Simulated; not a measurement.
Cu: geometry relaxation (part 2 of 3)

The same run, continued: Cu (slab, 13 atoms in the cell); DFT LDA, scalar-relativistic, plane waves, PAW, PAW set soft_1, no spin polarisation; cutoff 420 eV, 6×6×1 k-mesh, Gaussian smearing of 0.1 eV. The structure derives from an entry of the Crystallography Open Database. The input holds or restrains some coordinates.

Geometry of the input (Å; fractional positions):
```
4.9752  0.0000  0.0000
0.0000  4.9752  0.0000
0.0000  0.0000  18.9179
Cu 0.2500  0.2500  0.2114
Cu 0.2500  0.7500  0.2114
Cu 0.7500  0.2500  0.2114
Cu 0.7500  0.7500  0.2114
Cu 0.0000  0.0000  0.3018
Cu 0.0000  0.5000  0.3018
Cu 0.5000  0.0000  0.3018
Cu 0.5000  0.5000  0.3018
Cu 0.2500  0.2500  0.3921
Cu 0.2500  0.7500  0.3921
Cu 0.7500  0.2500  0.3921
Cu 0.7500  0.7500  0.3921
Cu 0.2500  0.2500  0.5317
```

Log, continued:
```
relax step   4: F+E_penalty+E_count = -85216.09212190 eV  Δ(F+E_penalty+E_count) = -1.627e-2 eV  max|allowed force component| = 7.483e-1 eV/Å  Δτ_max = 0.1550 Å  (7 SCF iters, dr2 threshold 1.00e-4 eV, accepted)
SCF iter   1: F=—  HF=-85216.117471 eV  |F-HF|=—  |Δ(HF+E_count)|=         —  Δρ=1.97e-3  dr2=1.96e-2  ethr=1.37e-4  p=0.085 e·Å  D=3.29e-2 V/Å  ΔV_dip=-0.62 eV  dr2_dipole=2.04e-3  V_vac-E_F(+/−)=4.24/4.86 eV  ⟨swp⟩=4.0  Hψ=3019  notcnv=0  defer=162
efield: sawtooth ramp at fractional position 0.8516 (handed on by an earlier solve), width 0.0400; the density the first Hamiltonian is built on has a dipole p = 0.085 e·Å; the dipole correction subtracts the counter field D = 3.29e-2 V/Å, which shifts the + side's vacuum level by -0.62 eV against the − side's; the planar-averaged density in the ramp window peaks in size at 2.1e-5 e/Å³
preconditioner: auto → LDOS  [metal: Δε(μ)=0.087 eV  Ē_g=7.976 eV  σ=0.100 eV  W_gap=0.43  n_scr=110 (ndim 8)  ℏωp=20.5 eV  f_vac=0.617  D(μ)=4.69/eV (n_scr^D=20)  β→1.0]
SCF iter   2: F=—  HF=-85216.121473 eV  |F-HF|=—  |Δ(HF+E_count)|=   4.00e-3  Δρ=3.96e-3  dr2=4.50e-2  ethr=7.93e-6  p=0.085 e·Å  D=3.27e-2 V/Å  ΔV_dip=-0.62 eV  dr2_dipole=6.06e-4  V_vac-E_F(+/−)=4.23/4.84 eV  ⟨swp⟩=3.0  Hψ=2904  notcnv=0  defer=171
SCF iter   3: F=—  HF=-85216.116539 eV  |F-HF|=—  |Δ(HF+E_count)|=   4.93e-3  Δρ=1.86e-3  dr2=9.21e-3  ethr=7.93e-6  p=0.080 e·Å  D=3.08e-2 V/Å  ΔV_dip=-0.58 eV  dr2_dipole=3.06e-5  V_vac-E_F(+/−)=4.27/4.85 eV  ⟨swp⟩=3.0  Hψ=2643  notcnv=0  defer=171
SCF iter   4: F=—  HF=-85216.114374 eV  |F-HF|=—  |Δ(HF+E_count)|=   2.16e-3  Δρ=3.60e-4  dr2=3.66e-4  ethr=3.73e-6  p=0.083 e·Å  D=3.22e-2 V/Å  ΔV_dip=-0.61 eV  dr2_dipole=7.16e-11  V_vac-E_F(+/−)=4.25/4.85 eV  ⟨swp⟩=2.8  Hψ=2844  notcnv=0  defer=165
SCF iter   5: F=—  HF=-85216.114284 eV  |F-HF|=—  |Δ(HF+E_count)|=   9.05e-5  Δρ=1.51e-4  dr2=6.27e-5  ethr=4.05e-8  p=0.084 e·Å  D=3.24e-2 V/Å  ΔV_dip=-0.61 eV  dr2_dipole=2.33e-6  V_vac-E_F(+/−)=4.24/4.85 eV  ⟨swp⟩=18.4  Hψ=15549  notcnv=0
SCF iter   6: F=-85216.114274 eV  HF=-85216.114277 eV  |F-HF|=2.44e-6  |Δ(HF+E_count)|=   7.11e-6  Δρ=2.33e-5  dr2=2.93e-6  ethr=2.54e-8  p=0.084 e·Å  D=3.25e-2 V/Å  ΔV_dip=-0.61 eV  dr2_dipole=7.82e-7  V_vac-E_F(+/−)=4.24/4.85 eV  ⟨swp⟩=16.5  Hψ=14739  notcnv=0
SCF 5 converged in 6 iterations: F = -85216.114274 eV  dr2 = 2.93e-6
relax step   5: F+E_penalty+E_count = -85216.11427425 eV  Δ(F+E_penalty+E_count) = -2.215e-2 eV  max|allowed force component| = 7.915e-3 eV/Å  Δτ_max = 0.0615 Å  (6 SCF iters, dr2 threshold 1.00e-4 eV, accepted)
iter 1 solved again at ethr=1.19e-9 eV; its pass at ethr=3.10e-3 eV (dr2=2.94e-6 eV) is discarded
SCF iter   1: F=—  HF=-85216.114277 eV  |F-HF|=—  |Δ(HF+E_count)|=         —  Δρ=2.33e-5  dr2=2.94e-6  ethr=1.19e-9  p=0.084 e·Å  D=3.25e-2 V/Å  ΔV_dip=-0.61 eV  dr2_dipole=7.83e-7  V_vac-E_F(+/−)=4.24/4.85 eV  ⟨swp⟩=1.0  Hψ=3520  notcnv=0
efield: sawtooth ramp at fractional position 0.8516 (handed on by an earlier solve), width 0.0400; the density the first Hamiltonian is built on has a dipole p = 0.084 e·Å; the dipole correction subtracts the counter field D = 3.25e-2 V/Å, which shifts the + side's vacuum level by -0.61 eV against the − side's; the planar-averaged density in the ramp window peaks in size at 2.1e-5 e/Å³
preconditioner: auto → LDOS  [metal: Δε(μ)=0.090 eV  Ē_g=7.975 eV  σ=0.100 eV  W_gap=0.45  n_scr=110 (ndim 8)  ℏωp=20.5 eV  f_vac=0.617  D(μ)=4.83/eV (n_scr^D=20)  β→1.0]
SCF iter   2: F=—  HF=-85216.114279 eV  |F-HF|=—  |Δ(HF+E_count)|=   2.09e-6  Δρ=5.82e-5  dr2=9.24e-6  ethr=1.19e-9  p=0.084 e·Å  D=3.26e-2 V/Å  ΔV_dip=-0.62 eV  dr2_dipole=2.54e-8  V_vac-E_F(+/−)=4.24/4.85 eV  ⟨swp⟩=2.6  Hψ=2551  notcnv=0  recentre
SCF iter   3: F=—  HF=-85216.114277 eV  |F-HF|=—  |Δ(HF+E_count)|=   1.68e-6  Δρ=1.59e-5  dr2=7.15e-7  ethr=1.19e-9  p=0.084 e·Å  D=3.25e-2 V/Å  ΔV_dip=-0.62 eV  dr2_dipole=1.83e-8  V_vac-E_F(+/−)=4.24/4.85 eV  ⟨swp⟩=2.1  Hψ=2542  notcnv=0
SCF iter   4: F=—  HF=-85216.114277 eV  |F-HF|=—  |Δ(HF+E_count)|=   9.89e-8  Δρ=6.38e-6  dr2=1.23e-7  ethr=2.89e-10  p=0.084 e·Å  D=3.25e-2 V/Å  ΔV_dip=-0.62 eV  dr2_dipole=6.11e-9  V_vac-E_F(+/−)=4.24/4.85 eV  ⟨swp⟩=2.0  Hψ=2364  notcnv=0
SCF iter   5: F=-85216.114277 eV  HF=-85216.114277 eV  |F-HF|=7.64e-8  |Δ(HF+E_count)|=   4.34e-8  Δρ=1.16e-6  dr2=5.46e-9  ethr=4.05e-11  p=0.084 e·Å  D=3.25e-2 V/Å  ΔV_dip=-0.62 eV  dr2_dipole=6.69e-10  V_vac-E_F(+/−)=4.24/4.85 eV  ⟨swp⟩=12.5  Hψ=10261  notcnv=0
SCF 6 converged in 5 iterations: F = -85216.114277 eV  dr2 = 5.46e-9
relax step   6: F+E_penalty+E_count = -85216.11427732 eV  Δ(F+E_penalty+E_count) = -3.070e-6 eV  max|allowed force component| = 8.471e-3 eV/Å  Δτ_max = 0.0000 Å  (5 SCF iters, accepted)
```

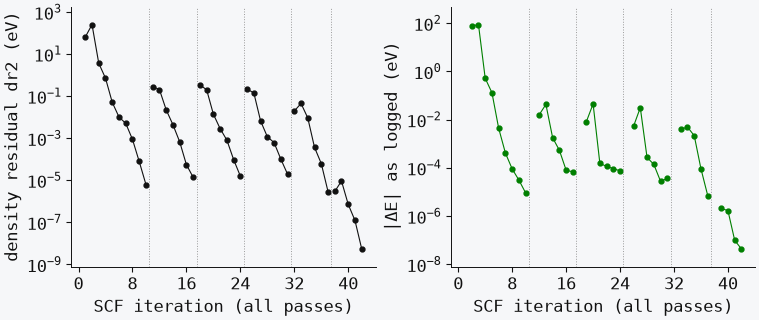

*Convergence of the self-consistent field: density residual dr2 and size of the energy change against the SCF iteration. The dotted lines part the SCF passes of the relaxation: geometry steps, rejected trials and re-solves on a re-selected basis.*

The 6 passes take 5 to 10 iterations each, 42 in all.

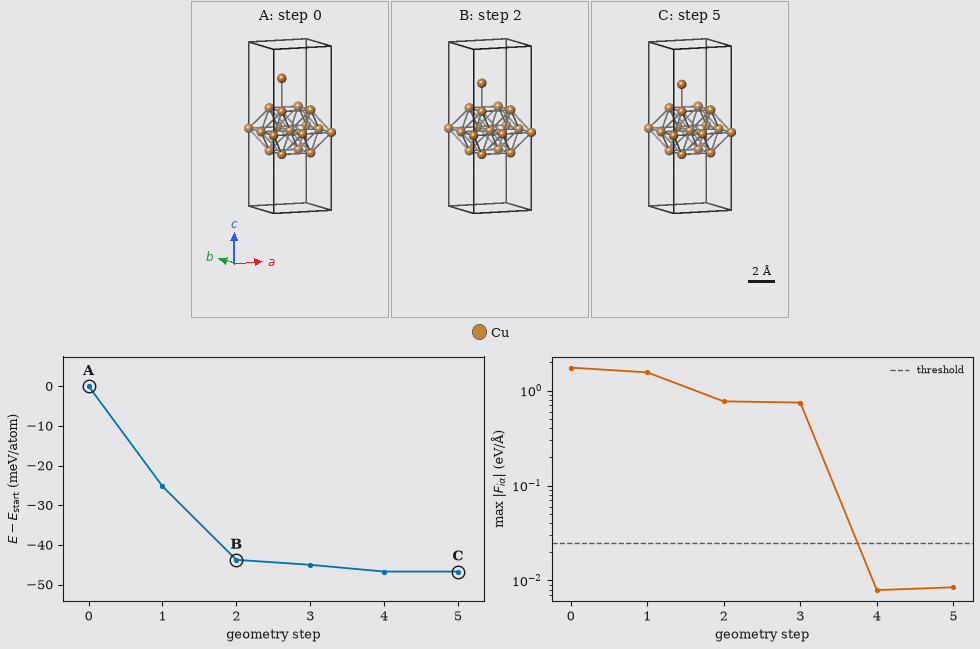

*Frames of the restrained relaxation (ball-and-stick view of the cell of the calculation, with the vacuum cut short, seen slightly off an axis) above the curves, on which the letters mark them (the first geometry is step 0 here and step 1 in the log).*

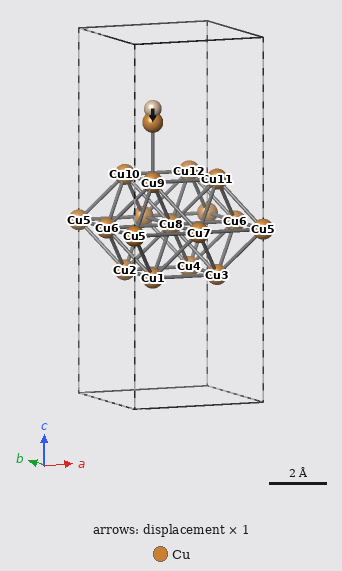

*Start (faint) and end (solid) with the displacements as black arrows, at true length (ball-and-stick view of the cell of the calculation, with the vacuum cut short, seen slightly off an axis).*

The largest move is that of Cu13, 0.48 Å. The cell doesn't change. Among the contacts that change: Cu9–Cu13 2.640 → 2.156 Å. The energy falls by 46.7 meV per atom in 5 geometry steps. The largest force component left free by the constraints goes from 1.7 to 0.0085 eV/Å. (Atoms are counted from 1 in the order of the input.)

```
WARN: The output density's exchange-correlation potential varies sharply where the density is thin. Do not read a vacuum level from v_tot or v_xc, or from such a field of the output density. On a cell that repeats whose density bears no net charge and no dipole along the vacuum's axis use v_es (v_loc + v_h of the components); under efield.dipole_correction with no amplitude use v_es + v_field, which holds any external_charges[].barrier, or the levels of the report's work_function block, which leave it out; under a non-zero efield.amplitude the vacuum is tilted and has no level; on a cell that repeats and bears such a dipole with no correction it is tilted too, and efield.dipole_correction with no amplitude gives each side of its ramp a level where efield: is served; in a cell that repeats whose density bears a net charge (total_charge, or a fill off its count) it is curved and has none; of a slab under crystal.periodic whose density bears no net charge use v_es, which has a level on each side, short of where the two are joined; of another it falls or rises all the way out and has none; of a slab beside external_charges read slab_vacuum_level instead, which it has where they leave it neutral. The grid or the basis barely resolves most such structure, and the values can differ between equally converged runs; as a rule a tighter scf.convergence.dr2_threshold does not remove it. Where the density itself ripples (under the LDA too) a higher basis.ecutwfc lessens it. The files hold the spikes' plane waves up to the density's cutoff. Files: v_tot_of_output_density and the like, and their columns of v_z.tsv (output.write_potential); v_xc_of_output_density and the like, and their columns of v_comp_z.tsv (output.write_potential_components). Measured: with its Gaussian average of σ = 0.25 Å subtracted twice, the exchange-correlation potential is over 0.1 eV at 24 of the grid points where the equally averaged density (valence and model cores) is under 1e-3 e/Å³, and 0.125 eV at the most among them, at an averaged density of 4.4e-6 e/Å³. The input density's (outcome.potential() and, of a run that writes arrays, v_tot and v_xc) is over 0.1 eV, so measured, at 99 points of its own thin density, 0.147 eV at the most. See output.write_potential in the manual, Limitations
SCF converged after 5 iterations
Free energy (F): -85216.114277 eV
Harris-Foulkes:  -85216.114277 eV  (|F-HF|=7.64e-8)
Internal energy: -85216.090118 eV  (E = F + TS)
E sigma→0 (E₀):  -85216.102198 eV
Entropy (-TS):   -0.024159 eV (-1.858 meV/atom)
Fermi energy:    2.193965 eV
Dipole field:    D = 0.032569 V/Å  (p = 0.084281 e·Å, saw-weighted, corrected)
Work function:   Φ+ = 4.2381 eV   Φ− = 4.8541 eV
Levels:          The Fermi level and band energies are counted from a zero that moves with the ramp; work functions are not
--- Per-component energies (eV) ---
  E_band       = -8188.400805
  E_kinetic    = 3422.618422
  E_local      = -397055.735998  (includes V_loc(G=0)·N_el)
  E_nonlocal   = 11654.143141
  E_hartree    = 192325.312730
  E_xc         = -886.772937
  E_vxc        = -1149.372422  (∫ρ·V_xc dr)
  E_paw        = -22727.526199  (= ΣΔE_a)
  E_vpaw       = -9718.918400  (= ΣTr[D̂ρ^β])
  E_aug_tail   = 0.012384  (compensation charges beyond the density's cutoff)
  E_efield     = 0.001372  (sawtooth field / dipole correction)
  E_vefield    = 8.229546  (∫n·V_field dr)
  E_ewald      = 128046.011375
  E_core_change = 5.845592  (= ΣΔE_core)
  E_smearing   = -0.024159  (= −TS)
  E_closure    = 0.000000  (closes the sum)
  Σ components = -85216.114277   (vs F -85216.114277, Δ=0.00e0)
--- Forces (eV/Å), atoms counted from 1 ---
  atom   1  Cu    -0.00000000     0.00000000     0.01394853
  atom   2  Cu     0.00000000     0.00000000    -0.00754431
  atom   3  Cu    -0.00000000     0.00000000    -0.00754431
  atom   4  Cu    -0.00000000     0.00000000    -0.04199908
  atom   5  Cu     0.01629549     0.01629549    -0.10822317
  atom   6  Cu     0.01629549    -0.01629549    -0.10822317
  atom   7  Cu    -0.01629549     0.01629549    -0.10822317
  atom   8  Cu    -0.01629549    -0.01629549    -0.10822317
  atom   9  Cu     0.00000000     0.00000000    -0.73347530
  atom  10  Cu     0.00000000     0.00000000     0.56258895
  atom  11  Cu     0.00000000     0.00000000     0.56258895
  atom  12  Cu     0.00000000     0.00000000     0.07586735
  atom  13  Cu     0.00000000     0.00000000     0.00847062
  max |Σ_I F_I| component: 8.73e-6 eV/Å
--- Band table (eV; the first three rows and the last of 10) ---
  k-point 0: bands = ["-109.8488", "-109.8412", "-109.8412", "-109.8340", "-109.5724", "-109.3491", "-109.3140", "-109.3089", "-109.3038", "-109.2992", "-109.2978", "-109.2812", "-108.1010", "-67.7170", "-67.7056", "-67.7018", "-67.7018", "-67.6652", "-67.6573", "-67.6573", "-67.6446", "-67.6273", "-67.6273", "-67.6246", "-67.6152", "-67.4418", "-67.3670", "-67.3670", "-67.2133", "-67.2133", "-67.1907", "-67.1907", "-67.1861", "-67.1861", "-67.1416", "-67.1295", "-67.1295", "-67.1137", "-67.1137", "-67.1093", "-67.1093", "-67.1040", "-67.1040", "-67.0986", "-67.0965", "-67.0878", "-67.0778", "-67.0763", "-67.0626", "-66.0828", "-65.8859", "-65.8859", "-6.9329", "-4.2447", "-3.2586", "-3.2586", "-3.0400", "-2.9917", "-2.8803", "-2.8659", "-2.5036", "-2.4852", "-2.3810", "-2.3810", "-2.2539", "-2.1974", "-1.8587", "-1.5582", "-1.3350", "-1.3350", "-1.3024", "-1.2900", "-1.2900", "-1.1096", "-1.1036", "-1.1036", "-0.9710", "-0.9710", "-0.9532", "-0.8921", "-0.8649", "-0.8477", "-0.8448", "-0.8448", "-0.8190", "-0.7149", "-0.3664", "-0.3664", "-0.2018", "-0.1620", "-0.1033", "-0.0668", "0.0186", "0.0681", "0.0681", "0.2111", "0.2111", "0.2739", "0.2747", "0.2943", "0.2943", "0.4122", "0.4451", "0.4499", "0.4857", "0.5453", "0.5470", "0.5592", "0.5738", "0.5738", "0.6599", "0.6599", "0.6642", "0.8771", "0.8771", "0.9256", "0.9730", "1.0087", "1.0289", "1.0341", "1.9880", "1.9984", "2.0105", "2.0105", "2.1331", "2.1331", "2.3414", "4.2625", "5.0293", "5.0293", "5.0435", "5.4185", "5.9738", "6.3072", "6.6859", "7.1094", "7.5338", "7.5338", "8.5462", "8.5462", "8.5681", "9.5585", "9.6094", "9.6094", "9.9047", "10.0074", "10.2843", "10.5248", "10.7083"]
  k-point 1: bands = ["-109.8483", "-109.8417", "-109.8407", "-109.8344", "-109.5724", "-109.3490", "-109.3137", "-109.3089", "-109.3042", "-109.2990", "-109.2978", "-109.2814", "-108.1010", "-67.7144", "-67.7025", "-67.7020", "-67.6965", "-67.6646", "-67.6578", "-67.6564", "-67.6455", "-67.6328", "-67.6282", "-67.6267", "-67.6176", "-67.4417", "-67.3669", "-67.3656", "-67.2132", "-67.2086", "-67.1905", "-67.1863", "-67.1859", "-67.1812", "-67.1415", "-67.1342", "-67.1294", "-67.1156", "-67.1144", "-67.1135", "-67.1094", "-67.1083", "-67.1042", "-67.0983", "-67.0964", "-67.0880", "-67.0777", "-67.0763", "-67.0627", "-66.0828", "-65.8859", "-65.8859", "-6.7599", "-4.0960", "-3.6283", "-3.1388", "-2.9402", "-2.9325", "-2.8731", "-2.7981", "-2.4682", "-2.4387", "-2.3772", "-2.3247", "-2.2425", "-2.1766", "-1.7900", "-1.5410", "-1.4883", "-1.4008", "-1.3634", "-1.2834", "-1.2471", "-1.2094", "-1.1291", "-1.0657", "-1.0571", "-0.9305", "-0.8965", "-0.8783", "-0.8369", "-0.8331", "-0.8234", "-0.7889", "-0.7511", "-0.6117", "-0.5177", "-0.4504", "-0.1967", "-0.1919", "-0.1588", "-0.0927", "-0.0218", "0.0082", "0.1082", "0.1331", "0.1871", "0.2218", "0.2287", "0.2336", "0.2551", "0.2935", "0.3706", "0.4086", "0.4464", "0.4649", "0.5140", "0.5249", "0.5434", "0.5841", "0.6218", "0.6784", "0.6882", "0.8096", "0.8549", "0.8813", "0.9323", "0.9351", "0.9710", "0.9771", "1.1058", "1.4426", "2.1759", "2.2655", "2.4876", "2.5943", "3.4975", "4.4568", "4.6154", "4.6609", "5.2047", "5.5329", "6.1880", "6.3968", "6.8342", "7.2493", "7.3686", "7.3715", "7.9400", "7.9793", "8.8076", "9.3934", "9.6894", "9.7658", "9.9629", "10.1390", "10.5385", "10.9750", "11.0990"]
```

The LDA relaxation behind this (13 atoms in its input) needed 4.6 min (wall time) on 4 threads of Arm Neoverse N1, with a peak memory of 1.7 GiB. Command: `dft run input.yaml --threads 4 --pin off --max-ram 12288MiB --backend cpu --events-out ev --progress --plain --runs-dir out`. The host was shared, so the time is rough. The program was a development build.
